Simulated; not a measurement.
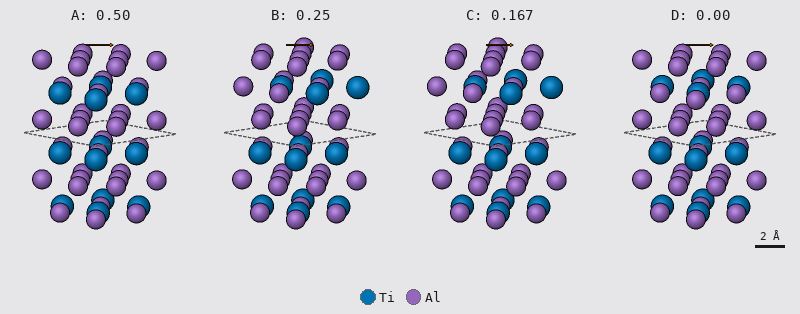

Energy scan for crystalline TiAl₃ (I4/mmm), in which the crystal above a cut along the (0 0 1) plane of the conventional cell (between a plane of Al/Ti below and one of Al above, 2.16 Å apart) is slid rigidly by fractions of an in-plane lattice vector 5.44 Å long (a generalised stacking fault). One cut stands in each cell, which starts 17.2 Å high; nothing is relaxed, and the dashed outline marks the cut, the arrow on top the direction of slip. The picture is a spheres-only view of the layers on both sides of the cut, seen from the side, nearly along the cut plane.

Computed with DFT PBE, scalar-relativistic, plane waves, PAW. Set-up: plane-wave cutoff 420 eV; k-point mesh 12 × 12 × 3; occupations gaussian; smearing width 0.15 eV; no spin polarisation. Energies (free energies at the smearing named) are counted from the relaxed crystal.

Q: Order these geometries by energy, lowest first.

A: Lowest first: D (the slip 0.00, 0 mJ/m²), A (the slip 0.50, 134 mJ/m²), C (the slip 0.167, 1140 mJ/m²), B (the slip 0.25, 1589 mJ/m²). Over the whole scan: the curve starts and ends at zero, since a full lattice vector restores the crystal. Its highest computed point is 1589 mJ/m² at slip 0.25. The points are too sparse to place its extrema closely. Relaxation across the fault would lower the values.

Cost: 6 of the runs behind this (PBE single point; inputs of 16 atoms) took 47 to 89 s of wall time each (median 87 s), on 2 threads of Intel Xeon Platinum 8259CL (Skylake/Cascade Lake). Launch command: `dft run input.yaml --threads 2 --pin off --max-ram 5120MiB --backend cpu --events-out ev --progress --plain --runs-dir out`. The hosts were shared with other jobs. The program was a development build.
